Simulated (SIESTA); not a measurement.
# Energy of TiO$_{2}$ along an even scaling of the cell

System: TiO$_{2}$ (R-3m, 3 atoms in the cell).
Method: Kohn-Sham DFT of a periodic cell, PBEsol, PseudoDojo 0.4 standard, converted to PSML, no spin polarisation (SIESTA 5.4.2).

The 7 runs differ only in the geometry, by an even scaling of the cell at fixed fractional positions. The structure derives from a Materials Project entry.

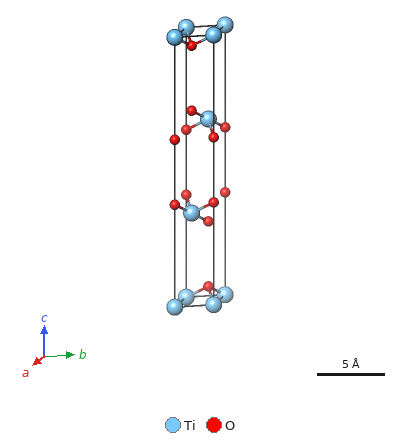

Figure 1. The structure of run 4 (ball-and-stick view of the cell 3 times as large as that of the calculation, set on its symmetry axes, seen slightly off an axis). An atom can appear more than once, as a periodic image.

## Input of run 4
```
SystemName                      TiO2
SystemLabel                     TiO2
NumberOfSpecies                 2
NumberOfAtoms                   3
%block ChemicalSpeciesLabel
  1  22 Ti
  2   8 O
%endblock ChemicalSpeciesLabel

LatticeConstant                 1.0 Ang
%block LatticeVectors
     1.4973312015     0.8644845722     6.9815443949
    -1.4973312015     0.8644845722     6.9815443949
     0.0000000000    -1.7289691445     6.9815443949
%endblock LatticeVectors
AtomicCoordinatesFormat         Fractional
%block AtomicCoordinatesAndAtomicSpecies
     0.0000000000     0.0000000000     0.0000000000  1  Ti
     0.3795330000     0.3795330000     0.3795330000  2  O
     0.6204670000     0.6204670000     0.6204670000  2  O
%endblock AtomicCoordinatesAndAtomicSpecies

%block kgrid.MonkhorstPack
   10   0   0  0.0
    0  10   0  0.0
    0   0  10  0.0
%endblock kgrid.MonkhorstPack
XC.Functional                   GGA
XC.Authors                      PBEsol
PAO.BasisSize                   DZP
PAO.EnergyShift                 0.003 Ry
Mesh.Cutoff                     800 Ry
OccupationFunction              FD
ElectronicTemperature           0.05 eV
MaxSCFIterations                120
SCF.MustConverge                false
SCF.Mixer.Method                Pulay
SCF.Mixer.Weight                0.25
SCF.Mixer.History               8
SCF.DM.Tolerance                5.0e-05
SCF.H.Tolerance                 1.0e-03 eV
WriteForces                     true
Charge.Mulliken                 end
%block PAO.Basis
  Ti 5
  n=3 0 2
    3.151 0.000
  n=4 0 2
    8.703 0.000
  n=3 1 2
    3.568 0.000
  n=4 1 1
    8.703
  n=3 2 2
    6.267 0.000
%endblock PAO.Basis
```

Command:
```bash
siesta TiO2.fdf > TiO2.out 2>&1
```

Lattice vectors (Å) and fractional positions of run 4:
```
   1.497331    0.864485    6.981544
  -1.497331    0.864485    6.981544
   0.000000   -1.728969    6.981544
Ti  0.000000  0.000000  0.000000
O   0.379533  0.379533  0.379533
O   0.620467  0.620467  0.620467
```

Run 6 differs from it as follows:
```diff
-     1.4973312015     0.8644845722     6.9815443949
-    -1.4973312015     0.8644845722     6.9815443949
-     0.0000000000    -1.7289691445     6.9815443949
+     1.5170351874     0.8758606738     7.0734173569
+    -1.5170351874     0.8758606738     7.0734173569
+     0.0000000000    -1.7517213477     7.0734173569
```

## Results, with one run withheld

| run | volume per atom (Å³) | free energy per atom, from the lowest run given (meV) | pressure (GPa) | gap on the mesh (eV) |
| --- | --- | --- | --- | --- |
| 1 | 16.990 | 17.17 | 7.03 | 2.75 |
| 2 | 17.351 | 5.07 | 3.75 | 2.69 |
| 3 | 17.713 | 0.00 | 0.81 | 2.63 |
| 4 | 18.074 | 1.23 | −1.84 | 2.57 |
| 5 | 18.436 | 8.14 | −4.24 | 2.51 |
| 6 | 18.797 | ? | ? | ? |
| 7 | 19.159 | 36.82 | −8.32 | 2.40 |

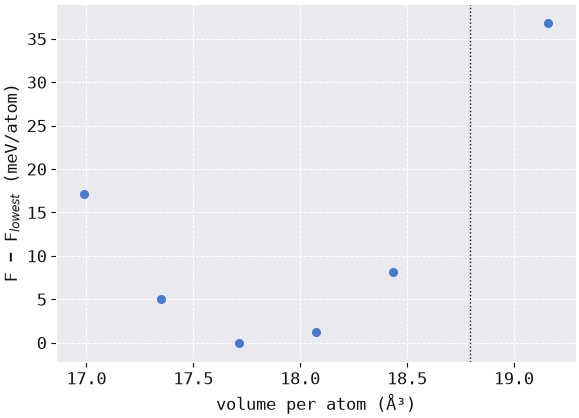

Figure 2. Free energy per atom of the runs given; the dotted line marks run 6.

What should run 6 give?

A cubic polynomial in V^(−2/3) (the Birch–Murnaghan form), fitted to the 6 runs given, misses them by at most 0.01 meV per atom. With x = V^(−2/3) − 0.14597 Å⁻², it reads F = 0.024624 − 956.45 x + 7.7704e+05 x² + 5.4177e+05 x³ (meV per atom). At run 6 it gives 20.16 meV per atom, and the run itself gives 20.18. The slope of the fit gives a pressure −dF/dV of −6.39 GPa there, and the run prints −6.39 GPa. The fit has its minimum at 17.818 Å³ per atom, where V d²F/dV² gives 134 GPa. Cell shape and fractional positions are held, so this is the stiffness under even scaling; the relaxed bulk modulus wasn't computed and can be far lower in a crystal of layers, chains or molecules like this one. The gap on the mesh goes, without turning, from 2.75 eV in run 1 to 2.40 eV in run 7; run 6 has 2.46 eV. These are gaps of this functional on this mesh, which can miss the band edges; they aren't the measured gap.

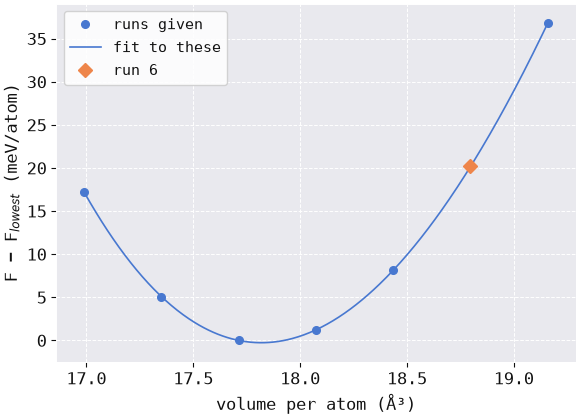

Figure 3. The fit and the withheld run.

## Some lines of the output (run 6)
```
[...]
outcell: Cell volume (Ang**3)        :     56.3912
stepf: Fermi-Dirac step function
siesta: Etot    =     -2502.939457
siesta: FreeEng =     -2502.939457
        iscf     Eharris(eV)        E_KS(eV)     FreeEng(eV)     dDmax    Ef(eV) dHmax(eV)
siesta: E_KS(eV) =            -2514.3946
siesta: E_KS - E_eggbox =     -2514.3946
siesta: Etot    =     -2514.394608
siesta: FreeEng =     -2514.394608
siesta:         Fermi =      -7.349623
siesta: Cell volume =         56.391184 Ang**3
    Orbital volume contribution        =           2.062933 eV
```

Notes: Points of doubt noted for this run: mulliken charges of long orbitals. With a small basis of atomic orbitals these values can differ much from converged plane-wave results.

Cost: 7 timed runs behind this (PBEsol single point; inputs of 3 atoms) took 3.6 to 4.4 min of wall time each (median 4 min), on one thread of Arm Neoverse V2. Launch command of the longest: `siesta < TiO2.fdf > TiO2.out 2>&1`. The hosts were shared with other jobs.
